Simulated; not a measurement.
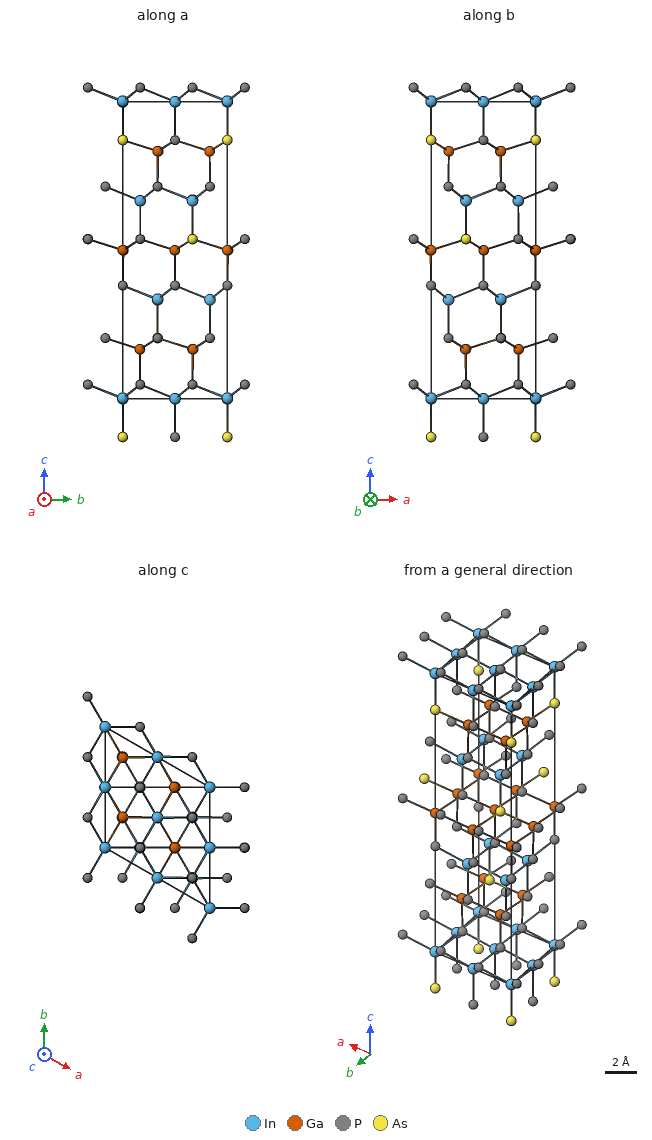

Ball-and-stick representation of a periodic structure, projected along the a axis, along the b axis, along the c axis and from a general direction. The frame is the conventional unit cell; atoms at its boundary are shown with their periodic copies. Some atoms of the next cells are drawn as well.

Size of the cell: a = 8.04 Å, b = 8.04 Å, c = 19.76 Å, α = 90.00°, β = 90.00°, γ = 120.00°.

The composition is In₄Ga₄AsP₇.

> What kind of lattice is this?

Rhombohedral (trigonal R) lattice; the crystal system is trigonal.

> Which atoms are bonded to As?

Each As has three Ga and one In in a tetrahedral arrangement (about 2.5 Å to Ga, 2.6 Å to In).

> How do the bonded atoms link up through the crystal?

The bonds build a three-dimensional framework.

Starting structure: a structure listed in the Materials Project, with elements exchanged, so it need not be a known form of the compound. The final geometry of a relaxation with DFT PBEsol, scalar-relativistic, plane waves, PAW is shown.

A run of the PBEsol cell relaxation behind this (16 atoms in its input) took 2.7 min (wall time) on 2 threads of Intel Xeon 6975P-C (Granite Rapids), with a peak memory of 1.3 GiB. The host was shared, so the time is rough. The program was a development build.
